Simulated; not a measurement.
YN

The calculation's input:

```
crystal:
  lattice:
    - [0.064010625, 2.4385, 2.4385]
    - [2.502510625, 0.0, 2.502510625]
    - [2.4385, 2.4385, 0.064010625]
  atoms:
    - { symbol: "Y", position: [0.0, 0.0, 0.0] }
    - { symbol: "N", position: [0.5, 0.5, 0.5] }
basis:
  ecutwfc: 420
kpoints:
  mp_grid: { grid: [12, 12, 12] }
hamiltonian:
  xc: pbesol
scf:
  occupations: { method: gaussian, width: 0.03 }
output:
  forces: true
  stress: true
  eigenvalues: true
  write_density: true
  write_potential: true
  elf: true
  volumetric_format: npy
```

Launched as:

```sh
dft run input.yaml --threads 1 --pin off --max-ram 2560MiB --backend cpu --events-out ev --progress --plain --runs-dir out
```

Below, planes, directions and counts refer to the conventional cell (a = 3.36 Å, b = 3.54 Å, c = 4.88 Å, α = 90.00°, β = 90.00°, γ = 90.00°).

Space group Immm; changed on purpose from its base cell (strain +0.0525 x Voigt [0, 0, 0, 0, 1, 0], atoms carried along); computed pressure about −2 GPa in this cell.

Theory: DFT PBEsol, scalar-relativistic, plane waves, PAW.

In a PAW calculation such maps are meaningful between the atoms, not at the nuclei.

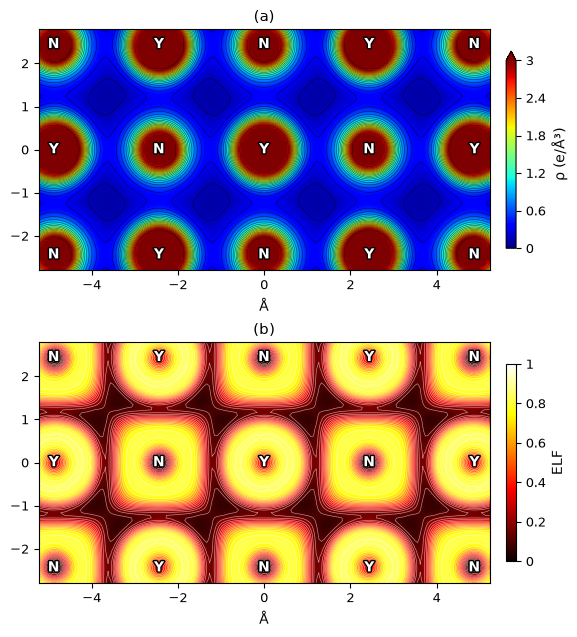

Figure 1. (a) valence pseudo-density; (b) electron localisation function on the (110) plane of the conventional cell.

Question: What do the fields say about this system?

Answer: The plane passes through Y and N nuclei.
Y–N (2.44 Å): ρ at the midpoint is about 0.35 e/Å³; the ELF peaks at about 0.80 in the valence shell of N, 0.7 Å from its nucleus, and drops to about 0.15 between the two atoms: no shared electron pair shows on this line.
Between the atoms the lowest density in this plane is 0.11 e/Å³.
The features right at Y lie inside the PAW spheres, where the map follows smoothed inner orbitals and isn't to be read closely.

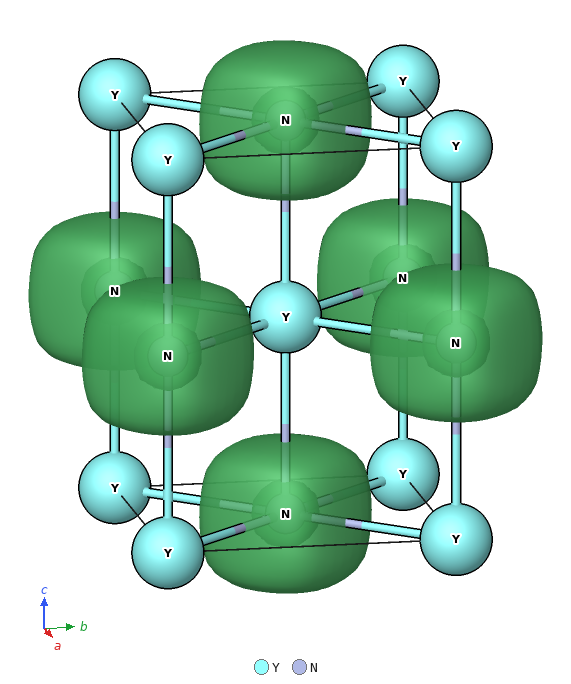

Figure 2. Isosurface of the ELF at 0.65 (green), seen slightly off an axis. Only the valence region is drawn (cores and ρ < 0.01 e/Å³ removed). Sticks mark near contacts.

Question: Where are the electrons localised?

Answer: The ELF exceeds this value in two regions wrapped around N (the valence shell of each), counted in one cell of 4 atoms. Regions shared between cells count once.

Question: Does the calculation make it a metal, or give it a gap?

Answer: It has no gap at the Fermi level at this level of theory.

Time and hardware: the PBEsol single point behind this (2 atoms in its input) took 6.3 s of wall time on one thread of Arm Neoverse V1, with a peak memory of 0.37 GiB. The host was shared, so the time is rough. The program was a development build.
